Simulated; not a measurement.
System: Si₂W, space group I4/mmm (No. 139).

Starting cell:
```yaml
crystal:
  lattice:
    - [-3.22900, 0.00000, 0.00000]
    - [0.00000, -3.22900, 0.00000]
    - [0.00000, 0.00000, 15.73366]
  atoms:
    - { symbol: Si, position: [0.50000, 0.50000, 0.29229] }
    - { symbol: Si, position: [0.00000, 0.00000, 0.04229] }
    - { symbol: Si, position: [0.50000, 0.50000, 0.79229] }
    - { symbol: Si, position: [0.00000, 0.00000, 0.54229] }
    - { symbol: Si, position: [0.50000, 0.50000, 0.45771] }
    - { symbol: Si, position: [0.00000, 0.00000, 0.20771] }
    - { symbol: Si, position: [0.50000, 0.50000, 0.95771] }
    - { symbol: Si, position: [0.00000, 0.00000, 0.70771] }
    - { symbol: W, position: [0.50000, 0.50000, 0.62500] }
    - { symbol: W, position: [0.00000, 0.00000, 0.37500] }
    - { symbol: W, position: [0.50000, 0.50000, 0.12500] }
    - { symbol: W, position: [0.00000, 0.00000, 0.87500] }
```

How it was computed, with an electronic-structure code: rigid slide of a crystal across a plane by tilting cell vector c, one fault a cell, unrelaxed, by plane-wave density functional theory with PAW datasets, free energies less that of the undisturbed cell; scalar-relativistic. Level: PBE, no spin polarisation.

| setting | value |
| --- | --- |
| wave cutoff | 420 eV |
| k mesh | 14×14×3 |
| occupations | Gaussian |
| smearing width | 0.15 eV |
| k shift | (0, 0, 0) (mesh steps) |
| start | relaxed |
| height of the cut | 0 (fraction of cell vector c) |
| slip vector | (1, 0) (multiples of cell vectors a and b) |

The points at slip 0.6 and 0.8 follow from computed ones by symmetry.

What does the calculation give for the fault energy and shear traction against slip? The slip takes the values 0.0, 0.1, 0.2, 0.3, 0.4, 0.6, 0.8.

The highest fault energy among the points, a lower bound to the barrier to rigid slip along this vector, is 4750 mJ/m² at slip 0.4; no local minimum, hence no metastable fault, shows among the points. The shear traction goes from 0.00 GPa at slip 0.0 to −45.50 GPa at 0.8, not monotonically, with a high of 52.48 GPa at 0.3.

```csv
slip (fraction of the slip vector),fault energy (mJ/m²),shear traction (GPa)
0.0,0.0,0.00
0.1,419.6,25.55
0.2,1590.5,45.50
0.3,3219.2,52.48
0.4,4750.9,38.22
0.6,4750.9,-38.22
0.8,1590.5,-45.50
```

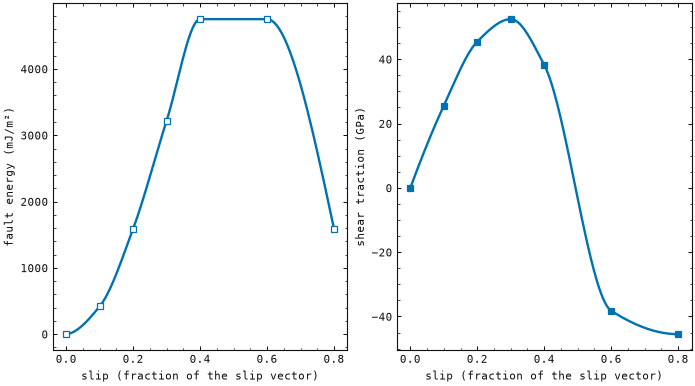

Time and hardware: 5 of the runs behind this (PBE single point; inputs of 12 atoms) took 19 to 57 s of wall time each (median 48 s), on 2 threads of virtual AMD Turin (Zen 5). Launch command: `dft run input.yaml --threads 2 --pin off --max-ram 5120MiB --backend cpu --events-out ev --progress --plain --runs-dir out`. The hosts were shared with other jobs. The program was a development build.
